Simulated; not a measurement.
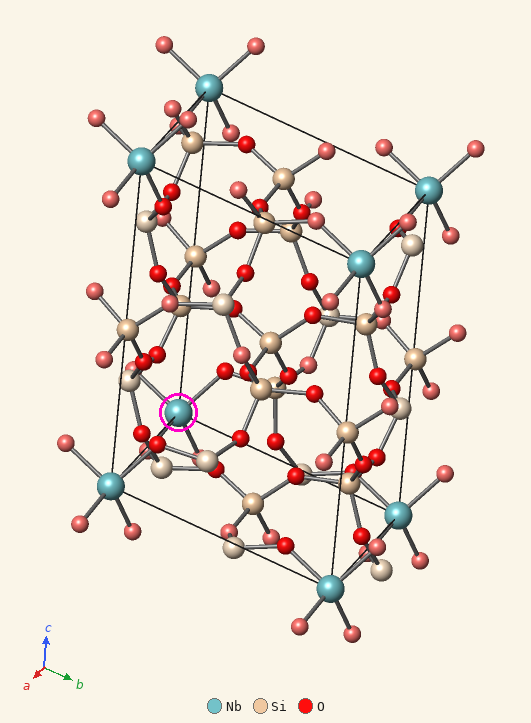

An orthographic ball-and-stick view of the structure, slightly off an axis. The wireframe shows the cell (the run's own, in a reduced setting). Bonds that leave the box are completed with the atoms at their other ends, in fainter colours.

Contacts drawn as bonds: Nb–O up to 2.99 Å, O–Si up to 2.05 Å (cut-off distances).

The composition is NbSi$_{11}$O$_{24}$.

What lies around Si?

Answer. Each Si has four O in a tetrahedral arrangement.

What is the environment of the ringed atom?

Answer. It is the only niobium atom in the cell, bonded to four O.

What is the topology of the bonding, in broad terms?

Answer. The bonds build a three-dimensional framework.

The initial geometry was a structure as deposited in the Crystallography Open Database, repeated into a supercell with a point defect put in. The atoms were relaxed in a fixed cell with DFT, PBE, plane-wave PAW, scalar-relativistic.

Cost: a run of the calculation behind this (36 atoms in its input) took 22 min on 4 threads of Arm Neoverse V1, with a peak memory of 3 GiB. The host was shared, and the program was a development build.
